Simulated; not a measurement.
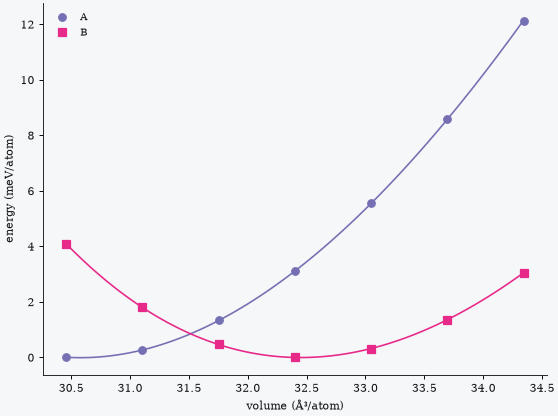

The figure compares two calculations of the energy against volume, each curve from its own zero. The first is for CsH, space group Fm-3m (No. 225).

The cell holds 2 atoms.

How it was computed, with an electronic-structure code: plane-wave DFT, no spin polarisation; energies at scaled volumes of the given cell, shape and fractions fixed, counted from the fit's minimum, third-order Birch-Murnaghan fit. Level: PBEsol.

- k mesh: 7×7×7
- occupations: Fermi–Dirac
- smearing width: 0.05 eV
- potentials: built-in PAW
- wave cutoff: 420 eV
- density cutoff: 1680 eV

In the second, the level changes from PBEsol to r2SCAN. The second calculation uses wave cutoff 500.0 eV.

Question: Which of A and B is the second calculation, and what did the change do?

Answer: B. The equilibrium volume rises from 30.58 to 32.45 Å³/atom (+6.1 %) and the bulk modulus falls from 10.1 to 9.7 GPa (−4.0 %).

V0 and the bulk modulus come from third-order Birch–Murnaghan fits.

Run times: 16 timed runs behind this (inputs of 2 atoms) took 0.73 to 15 s of wall time each (median 2 s), on 1 to 2 threads of Arm Neoverse V1 or Intel Xeon at 2.3 GHz. The hosts were shared, and the program was a development build.
